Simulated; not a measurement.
**A Fermi-surface study of CoO$_{2}$ (space group P-3m1, No. 164)**

```yaml
crystal:
  lattice:
    - [2.82080, 0.00000, 0.00000]
    - [-1.41040, 2.44288, 0.00000]
    - [0.00000, 0.00000, 4.24030]
  atoms:
    - { symbol: Co, position: [0.00000, 0.00000, 0.00000] }
    - { symbol: O, position: [0.33333, 0.66667, 0.20000] }
    - { symbol: O, position: [0.66667, 0.33333, 0.80000] }
```

All numbers here come from DFT PBEsol, scalar-relativistic, plane waves, PAW; levels and slopes on a dense k mesh at the converged density. Collinear spin polarisation. The levels come from a k mesh of 24×24×14 points. Unrelaxed database geometry (residual pressure 5 GPa, largest force 1.0 eV/Å).

## 1. The sheets

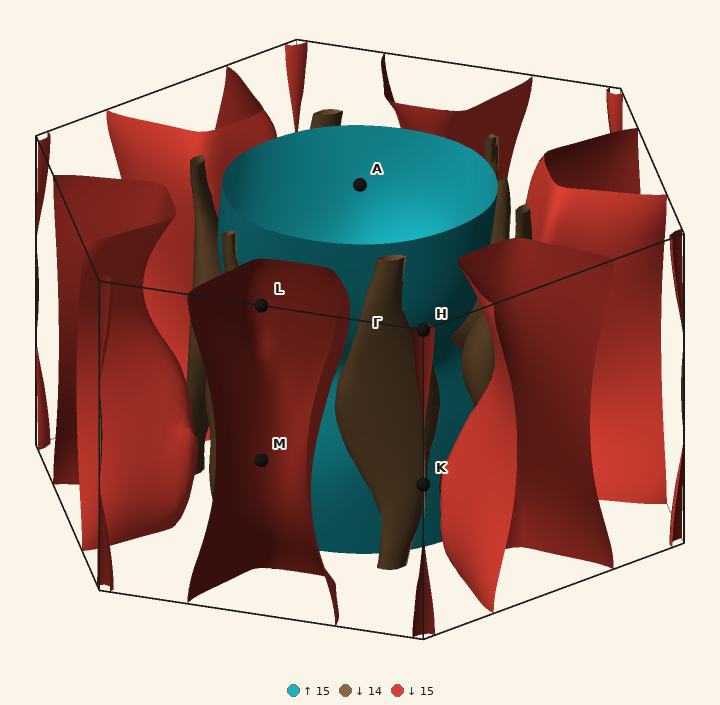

The figure shows the computed Fermi surface of this crystal. Each colour is one band. The brighter face of a sheet looks towards empty states.

**What does each sheet look like, and where are the electron and hole pockets?**

Three bands cross the Fermi level.

Spin-up band 15: one open hole tube parallel to Γ–A.
Spin-down band 14: six open hole tubes parallel to Γ–A and specks under 0.04 % of the zone, which the mesh doesn't resolve and which may come from the interpolation.
Spin-down band 15: two electron pockets centred at H, no more than about three mesh steps wide (each 0.06 % of the zone), only 40 meV deep and three open electron tubes parallel to Γ–A.
A pocket cut by a face of the zone is counted once with the part on the opposite face.
The shape of the surface of spin-down band 14 and spin-down band 15 changes its kind within 0.03 eV of this level, so small parts may appear, vanish, join or separate.

**What does the calculation give for N(E_F) and the Drude plasma frequency?**

The density of states at the Fermi level is 2.2 states/eV per primitive cell. The intraband plasma frequencies along the cartesian axes x, y and z of the cell as given are 3.1, 3.1 and 1.2 eV.

## 2. The two spins

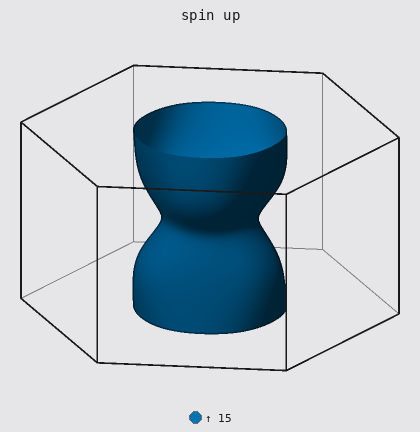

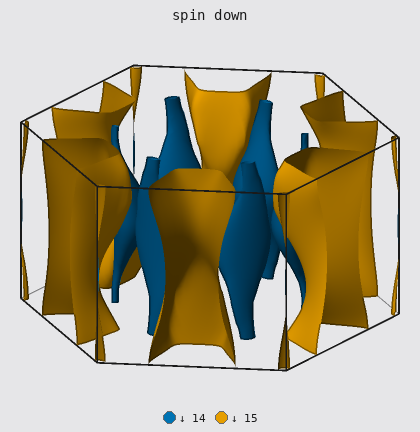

Spin-resolved Fermi surfaces of this crystal; the net moment is 0.7 μB per cell, and spin up is the majority channel.

**What is the spin polarisation of the states at the Fermi level?**

Spin up has one and spin down two bands crossing, with 0.45 and 1.7 states/eV per cell, so (N↑ − N↓)/(N↑ + N↓) = −0.58.

## 3. Cuts and bands

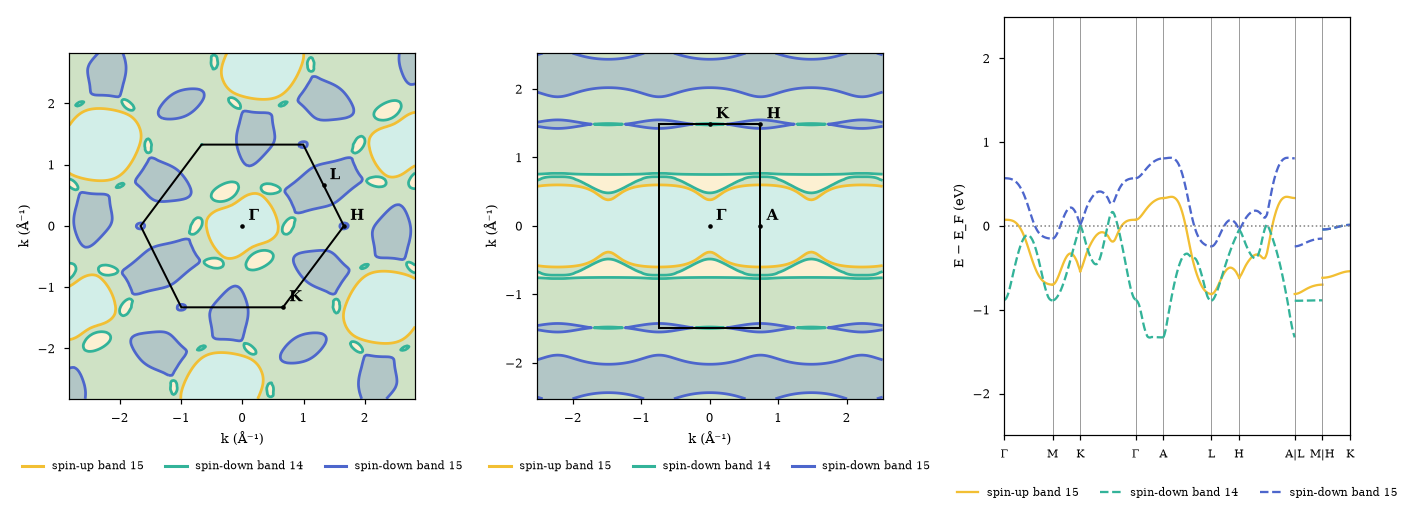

This crystal: cuts through the Fermi surface in the plane through Γ, H and L and the plane through Γ, A and K, filled states shaded, and the bands that cross the Fermi level.

**For each band, read its level at the labelled points (eV from the Fermi level).**

```json
{"band": "spin-up band 15", "Γ": "+0.07", "A": "+0.33", "K": "−0.54", "H": "−0.62", "M": "−0.70", "L": "−0.81"}
{"band": "spin-down band 14", "Γ": "−0.88", "A": "−1.33", "K": "+0.01", "H": "−0.04", "M": "−0.89", "L": "−0.89"}
{"band": "spin-down band 15", "Γ": "+0.57", "A": "+0.81", "K": "+0.01", "H": "−0.04", "M": "−0.15", "L": "−0.24"}
```

Negative values are filled states.

## 4. Weight on the atoms

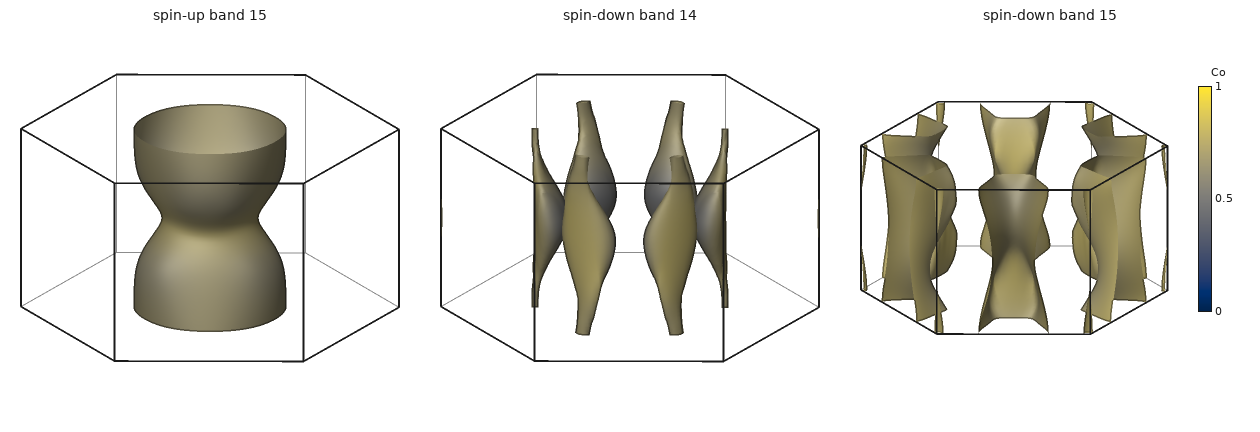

Fermi surface of this crystal, coloured by the weight of the states on Co (Voronoi cells).

**How much Co character do the sheets have, and what else?**

Spin-up band 15: Co (65 %) and O (35 %). Spin-down band 14: Co (65 %) and O (35 %). Spin-down band 15: Co (71 %) and O (29 %).

## 5. Speeds

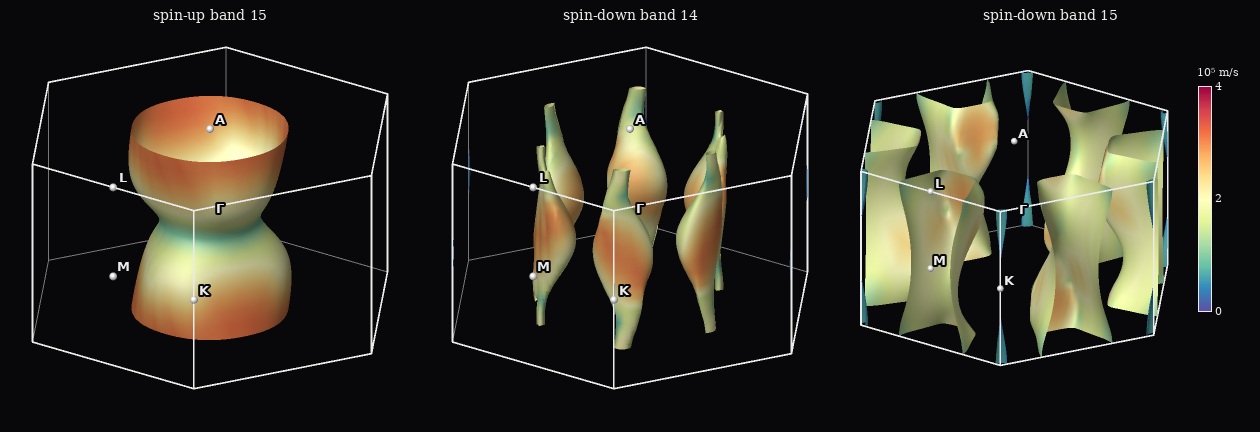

Fermi surface of this crystal, coloured by the Fermi speed.

**How fast are the electrons on each sheet?**

Spin-up band 15: 1.1 to 3.1 × 10⁵ m/s over most of the sheet, 2.1 × 10⁵ m/s on average over states. Spin-down band 14: 1.3 to 3.0 × 10⁵ m/s over most of the sheet, 2.1 × 10⁵ m/s on average over states. Spin-down band 15: 0.71 to 2.6 × 10⁵ m/s over most of the sheet, 1.8 × 10⁵ m/s on average over states.

**Which of these bands adds most to the density of states at the Fermi level?**

Spin-down band 15, with 1.1 of 2.2 states/eV per cell.

No Hubbard term was used, so a compound that is really a magnetic or Mott insulator can come out metallic. The run ends with a net moment of 0.7 μB a cell, the order reached from its starting moments, not necessarily the lowest. The mesh is coarse (steps of 0.11 Å⁻¹). Necks and pockets thinner than about two mesh steps aren't resolved, so separate pockets may in truth be joined.

The run (self-consistency and the dense mesh) took 95 s on 1 thread of Arm Neoverse V1, with other jobs on the host, peak memory 0.65 GiB.
